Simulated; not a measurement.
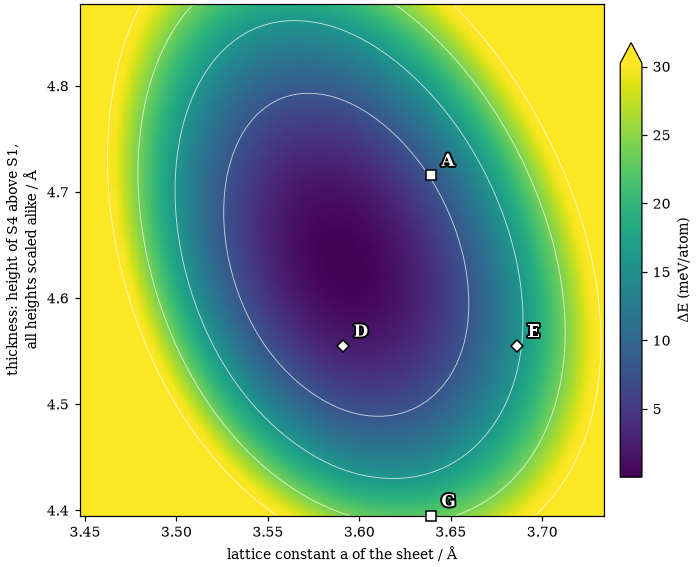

A two-dimensional sheet of GaS (4 atoms in the cell). The lattice constant and the thickness of a sheet are varied, nothing relaxed. Coordinates scanned: (1) lattice constant a of the sheet (both vectors scaled alike); (2) thickness: height of S4 above S1, all heights scaled alike. The scan uses a 7 × 7 grid. Points are written as (first, second). Energies are in meV/atom, from the lowest grid point. Method: DFT PBE+D3(BJ), scalar-relativistic, plane waves, PAW. Settings: cutoff 420 eV, k-mesh 9×9×1, gaussian smearing 0.02 eV, no spin polarisation.

In the figure: a smooth colour map with a few white contour lines, one colour for all values above the top of the scale, lettered points. Between grid points the surface is interpolated.

### Is E the lowest point of the computed grid?

No. E lies 15.2 meV/atom above the lowest grid point, which is at (3.591 Å, 4.636 Å).

### What kind of point is each of A, E: minimum, saddle, maximum or slope?

A: on a slope; E: on a slope. (In these two coordinates alone; a stationary point may lie a little off the grid point.)

The run behind this (4 atoms in its input) took 8.8 min of wall time on one thread of Arm Neoverse V1. Launch command: `dft run input.yaml --threads 1 --pin off --max-ram 3072MiB --backend cpu --events-out ev --progress --plain --runs-dir out`. The host was shared with other jobs. The program was a development build.
